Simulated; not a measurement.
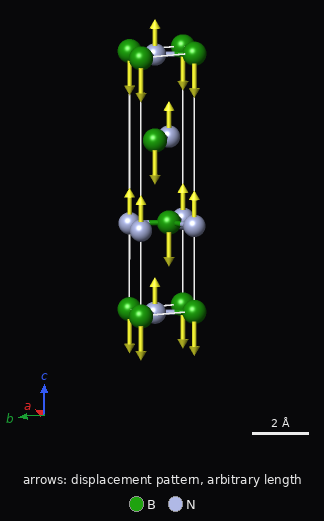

One vibrational mode of crystalline BN relaxed at 2 GPa at the zone centre. The yellow arrows are the displacements of the atoms (eigenvector over the root of the mass), of arbitrary overall length and sign. Style: ball-and-stick. Shown: the conventional cell (3 times the calculation's cell), from a free direction. Lengths and directions refer to the drawn axes.

Level of theory: DFT PBE+D3(BJ), scalar-relativistic, plane waves, PAW. Settings: plane-wave cutoff 420 eV; k-point mesh 12 × 12 × 12; occupations fixed; target pressure 2 GPa; no spin polarisation.

Frequencies are those without the non-analytic (LO–TO) term.

Give the symmetry, activity and frequency of this mode.

This is the A₁ mode at 22.1 THz, the lowest optical level, infrared- and Raman-active by symmetry. The B sublattice moves against the N sublattice, along c; the B–N bond lengths don't change to first order, so for these it is a bending, tilting or sliding motion; the kinetic energy is shared as B 56 %, N 44 %. Its infrared intensity is 2.4 (D/Å)²/amu.

The PBE+D3(BJ) phonon run behind this took 43 s of wall time on one thread of Intel Xeon 6975P-C (Granite Rapids), with a peak memory of 0.7 GiB. Command: `dft run input.yaml --threads 1 --pin off --max-ram 3072MiB --backend cpu --events-out ev --progress --plain --runs-dir out`. The host was shared, so the time is rough. The program was a development build.
